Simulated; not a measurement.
System: Hf, space group P6_3/mmc (No. 194).

Structure:
```
CELL_PARAMETERS angstrom
3.20428 0.00000 0.00000
-1.60214 2.77498 0.00000
0.00000 0.00000 5.06860
ATOMIC_POSITIONS crystal
Hf 0.33333 0.66667 0.25000
Hf 0.66667 0.33333 0.75000
```

One of the inputs:
```
crystal:
  lattice:
    - [3.1967, 0.0, 0.0]
    - [-1.59835, 2.7684234083, 0.0]
    - [0.0, 0.0, 5.0578]
  atoms:
    - { symbol: Hf, position: [0.3333333333, 0.6666666667, 0.25] }
    - { symbol: Hf, position: [0.6666666667, 0.3333333333, 0.75] }
basis:
  ecutwfc: 420
kpoints:
  mp_grid: { grid: [18, 18, 8] }
hamiltonian:
  xc: pbe
scf:
  occupations: { method: gaussian, width: 0.1 }
output:
  forces: true
  stress: true
  eigenvalues: true
relax:
  adjacent_minimum: "off"
  f_tol: 0.005
  max_steps: 80
  cell: { stress_tol: 0.05 }
```

Run as:
```bash
dft run input.yaml --threads 1 --pin off --max-ram 2560MiB --backend cpu --events-out ev --progress --plain --runs-dir out
```

How it was computed, with an electronic-structure code: third-order Birch-Murnaghan fit to density functional energies at scaled volumes of the given relaxed cell, shape and atoms relaxed at each volume (as far as symmetry leaves them free); energies count from the fitted minimum; plane waves with PAW datasets, Γ-centred k mesh. Level: PBE, no spin polarisation.

wave cutoff 420 eV; k mesh 18×18×8; occupations Gaussian; smearing width 0.1 eV.

What does the calculation give for the energy above the minimum and pressure against volume? The volume takes the values 21.182, 21.858, 22.535, 23.211, 23.887 Å³/atom.

A third-order Birch–Murnaghan fit gives V0 = 22.53 Å³/atom, B0 = 107 GPa and B′ = 3.6. The energy above the minimum is 29.5 meV/atom at volume 21.182 Å³/atom and 25.1 meV/atom at 23.887 Å³/atom; the lowest computed point is at volume 22.535 Å³/atom (0.0 meV/atom). The pressure falls from 7.36 GPa at volume 21.182 Å³/atom to −5.64 GPa at 23.887 Å³/atom, and changes sign near 22.53 Å³/atom. The solid is metallic at every point.

```csv
volume (Å³/atom),energy above the minimum (meV/atom),pressure (GPa)
21.182,29.5,7.36
21.858,7.0,3.42
22.535,0.0,-0.01
23.211,6.6,-3.02
23.887,25.1,-5.64
```

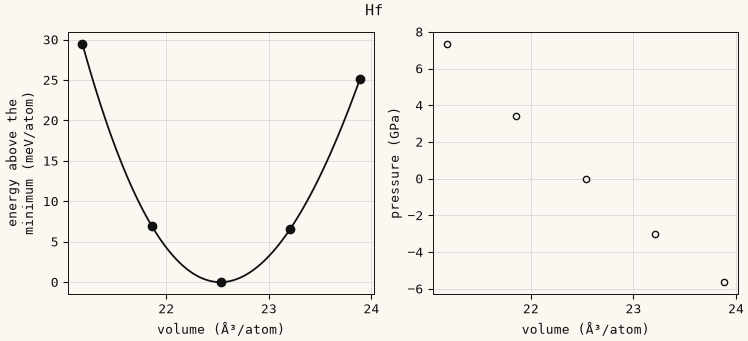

Wall times with 2 atoms in the input, where recorded: PBE fixed-volume relaxation (4 runs), 16 to 19 s each; PBE cell relaxation, 33 s. They ran on one thread of Arm Neoverse V2. Each time covers all that its run computed. The hosts were shared, and the program was a development build.
